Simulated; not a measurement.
What is the Fermi surface of YS (space group Fm-3m, No. 225)?

The calculation's input:

```yaml
crystal:
  lattice:
    - [0.0, 2.74365, 2.74365]
    - [2.74365, 0.0, 2.74365]
    - [2.74365, 2.74365, 0.0]
  atoms:
    - { symbol: "Y", position: [0.5, 0.5, 0.5] }
    - { symbol: S, position: [0.0, 0.0, 0.0] }
basis:
  ecutwfc: 420
kpoints:
  mp_grid: { grid: [12, 12, 12] }
hamiltonian:
  xc: pbesol
scf:
  occupations: { method: gaussian, width: 0.05 }
output:
  forces: true
  eigenvalues: true
  eigenstates:
    nscf_kmesh: { grid: [34, 34, 34] }
    top_band: c6
    de_dk: true
    localisation: true
  stress: true
checkpoint:
  write: ck
  compress: false
  write_wavefunctions: false
  write_every: 100000
```

Command:

```sh
dft run input.yaml --threads 1 --pin off --max-ram 3072MiB --backend cpu --events-out ev --progress --plain --runs-dir out
```

Output:

```
Warning: RAYON_NUM_THREADS=1 ignored (pool sized by the plan → 1); use --threads N
Engine: dft, aarch64-unknown-linux-gnu
Pseudopotentials: kind: paw
Pseudopotential: Y, paw, valence charge 11, recommended cutoff 420 eV (normal), Y.paw
Pseudopotential: S, paw, valence charge 6, recommended cutoff 420 eV (normal), S.paw
Functional definition: PBEsol
  exchange = pbesol_x
  correlation = pbesol_c
Crystal: 2 atoms, lattice volume = 41.306 Å³
Basis set: ecut = 420 eV, 869 PW (Γ), exchange–correlation on 54×54×54 points (8 copies of the dense FFT grid, shifted against one another)
Bands: 13, of which v1, the nominal top of the filled ones, is band 9 counted from 1 (8 counted from 0)
Symmetry: 48 space group operations
Space group: Fm-3m (ITA 225), of the structure as read, at distance tolerance 3.5e-5 Å
k-points: 72 of 1728
Non-local potential: Y, projectors of the file, l = 0: 3, l = 1: 2, l = 2: 2, l = 3: 1
Non-local potential: S, projectors of the file, l = 0: 2, l = 1: 2, l = 2: 2
PAW form: soft (Blöchl's): semilocal exchange-correlation on the pseudo side does not see the compensation charge
PAW frozen core: Y, regenerated for the run's functional, and the local potential with it (the file was generated under x = pbe(κ = 0.804, μ = 0.2195149727645171), c = pbe(β = 0.06672455060314922))
PAW frozen core: S, regenerated for the run's functional, and the local potential with it (the file was generated under x = pbe(κ = 0.804, μ = 0.2195149727645171), c = pbe(β = 0.06672455060314922))
PAW one-centre angular grid: Y, 590 points (default); XC on 64 Gauss nodes
PAW one-centre angular grid: S, 110 points (default); XC on 64 Gauss nodes
Initial density: superposition of atomic densities (neutral atoms: chi_scale 0, normalization atom), corrected by the library's trained network
Initial wavefunctions: pseudopotential atomic-orbital guess
Functional: x = pbesol(κ = 0.804, μ = 0.12345679012345678), c = pbesol(β = 0.046)
SCF iter   1: F=—  HF=-4684.266714 eV  |F-HF|=—  |Δ(HF+E_count)|=         —  Δρ=3.72e-3  dr2=8.42e-3  ethr=1.77e-3  ⟨swp⟩=5.7  Hψ=5311  notcnv=0
SCF iter   2: F=—  HF=-4684.262918 eV  |F-HF|=—  |Δ(HF+E_count)|=   3.80e-3  Δρ=2.26e-3  dr2=3.29e-3  ethr=4.95e-5  ⟨swp⟩=1.8  Hψ=1717  notcnv=0
SCF iter   3: F=—  HF=-4684.262162 eV  |F-HF|=—  |Δ(HF+E_count)|=   7.55e-4  Δρ=8.36e-4  dr2=3.82e-4  ethr=1.94e-5  ⟨swp⟩=2.0  Hψ=1238  notcnv=0  defer=1
SCF iter   4: F=—  HF=-4684.262057 eV  |F-HF|=—  |Δ(HF+E_count)|=   1.05e-4  Δρ=2.46e-4  dr2=4.57e-5  ethr=2.24e-6  ⟨swp⟩=2.0  Hψ=1238  notcnv=0
SCF iter   5: F=—  HF=-4684.262038 eV  |F-HF|=—  |Δ(HF+E_count)|=   1.91e-5  Δρ=1.55e-4  dr2=1.82e-5  ethr=2.69e-7  ⟨swp⟩=1.0  Hψ=907  notcnv=0
SCF iter   6: F=—  HF=-4684.262032 eV  |F-HF|=—  |Δ(HF+E_count)|=   5.52e-6  Δρ=5.85e-5  dr2=2.49e-6  ethr=1.07e-7  ⟨swp⟩=2.2  Hψ=1103  notcnv=0
SCF iter   7: F=—  HF=-4684.262032 eV  |F-HF|=—  |Δ(HF+E_count)|=   7.14e-7  Δρ=5.99e-6  dr2=2.50e-8  ethr=1.46e-8  ⟨swp⟩=2.0  Hψ=1211  notcnv=0
SCF iter   8: F=—  HF=-4684.262032 eV  |F-HF|=—  |Δ(HF+E_count)|=   4.61e-7  Δρ=4.14e-7  dr2=8.15e-11  ethr=1.47e-10  ⟨swp⟩=2.0  Hψ=1220  notcnv=0
SCF iter   9: F=-4684.262032 eV  HF=-4684.262032 eV  |F-HF|=5.46e-12  |Δ(HF+E_count)|=  1.82e-11  Δρ=8.56e-8  dr2=5.19e-12  ethr=1.00e-12  ⟨swp⟩=6.6  Hψ=4084  notcnv=0
SCF 1 converged in 9 iterations: F = -4684.262032 eV  dr2 = 5.19e-12
  greatest PAW one-centre occupation: 0.992 electrons in one spin orbital (limit 2), on the Y atom at site 0 (counted from 0), in its partial waves of l = 0
NSCF: frozen V_eff on 1059 k-points
SCF converged after 9 iterations
Free energy (F): -4684.262032 eV
Harris-Foulkes:  -4684.262032 eV  (|F-HF|=5.46e-12)
Internal energy: -4684.261511 eV  (E = F + TS)
E sigma→0 (E₀):  -4684.261772 eV
Entropy (-TS):   -0.000521 eV (-0.260 meV/atom)
Fermi energy:    12.345805 eV
--- Per-component energies (eV) ---
  E_band       = -77.598847
  E_kinetic    = 416.407560
  E_local      = -613.159177  (includes V_loc(G=0)·N_el)
  E_nonlocal   = 79.573889
  E_hartree    = 194.282427
  E_xc         = -270.662744
  E_vxc        = -289.367952  (∫ρ·V_xc dr)
  E_paw        = -3357.705303  (= ΣΔE_a)
  E_vpaw       = -59.618036  (= ΣTr[D̂ρ^β])
  E_aug_tail   = 0.000004  (compensation charges beyond the density's cutoff)
  E_ewald      = -1133.208887
  E_core_change = 0.210722  (= ΣΔE_core)
  E_smearing   = -0.000521  (= −TS)
  E_closure    = 0.000000  (closes the sum)
  Σ components = -4684.262032   (vs F -4684.262032, Δ=0.00e0)
--- Forces (eV/Å), atoms counted from 1 ---
  atom   1  Y      0.00000000    -0.00000000     0.00000000
  atom   2  S     -0.00000000     0.00000000     0.00000000
  max |Σ_I F_I| component: 3.25e-29 eV/Å
--- Stress (GPa, compression-positive) ---
       -1.589143      -0.000000       0.000000
       -0.000000      -1.589143       0.000000
       -0.000000       0.000000      -1.589143
  P = ⅓ Tr σ = -1.5891 GPa (-15.891 kbar)
--- Band table (eV; the first three rows and the last of 72) ---
  k-point 0: bands = ["-30.9106", "-10.8765", "-10.8765", "-10.8765", "-2.7640", "8.9299", "8.9299", "8.9299", "12.1227", "12.1227", "12.1227", "12.9644", "12.9644"]
  k-point 1: bands = ["-30.9086", "-10.9090", "-10.8787", "-10.8787", "-2.6837", "8.5214", "8.7202", "8.7202", "12.2117", "12.2673", "12.2673", "13.2930", "13.2930"]
  k-point 2: bands = ["-30.9031", "-10.9959", "-10.8848", "-10.8848", "-2.4605", "7.6485", "8.2612", "8.2612", "12.3652", "12.6490", "12.6490", "14.1470", "14.1470"]
  k-point 71: bands = ["-30.8710", "-11.1034", "-11.1034", "-11.0363", "-1.8538", "6.8643", "7.1113", "7.1113", "13.1593", "13.1593", "15.1026", "15.7442", "16.1856"]
--- Fermi surface from the table of eigenstates, both spin states counted (twice the sheets' area in a run without spin) ---
  How far the three rows differ hints at the mesh's error and does not bound it.
  reading                E - E_F (eV)   area (Å⁻²)  resistivity times mean free path along x, y, z (Ω·m²), under one mean free path over the surface
  by tetrahedra               -0.0195       31.077  9.8374e-16  9.8374e-16  9.8374e-16
  by the states' slopes       -0.0239       30.508  1.0021e-15  1.0021e-15  1.0021e-15
  on every second point       -0.0126       30.251  1.0106e-15  1.0106e-15  1.0106e-15
```

Level of theory: DFT PBEsol, scalar-relativistic, plane waves, PAW; levels and slopes on a dense k mesh at the converged density. No spin polarisation. Mesh 34×34×34, interpolated with the band slopes. Cell and positions as given, without relaxation.

Three bands cross the Fermi level; this is a three-dimensional metal. The density of states at the Fermi level is 0.91 states/eV per primitive cell. The intraband plasma frequency is 6.8 eV in all directions.

Band 9: a sheet that is open in all directions, neither an electron nor a hole pocket (the band is filled at Γ and X and empty at L).
Band 10: one electron pocket centred at Γ (0.47 % of the zone); mean Fermi speed 4.1 × 10⁵ m/s.
Band 11: one electron pocket centred at Γ (0.24 % of the zone); mean Fermi speed 4.1 × 10⁵ m/s.

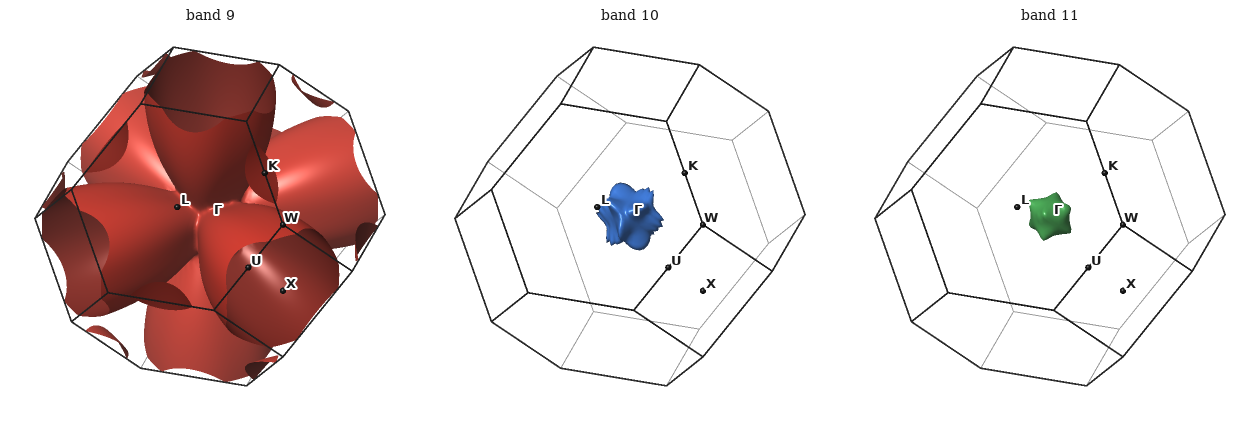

Each panel holds one band. The brighter face of a sheet looks towards empty states.

Spin-orbit coupling is left out; with Y it can split, shift or remove sheets. Necks and pockets thinner than about two mesh steps aren't resolved, so separate pockets may in truth be joined.

Run time: the run behind this (2 atoms in its input) needed 22 s of wall time on one thread of Arm Neoverse V2, with a peak memory of 0.55 GiB. The host was shared, so the time is rough. The program was a development build.
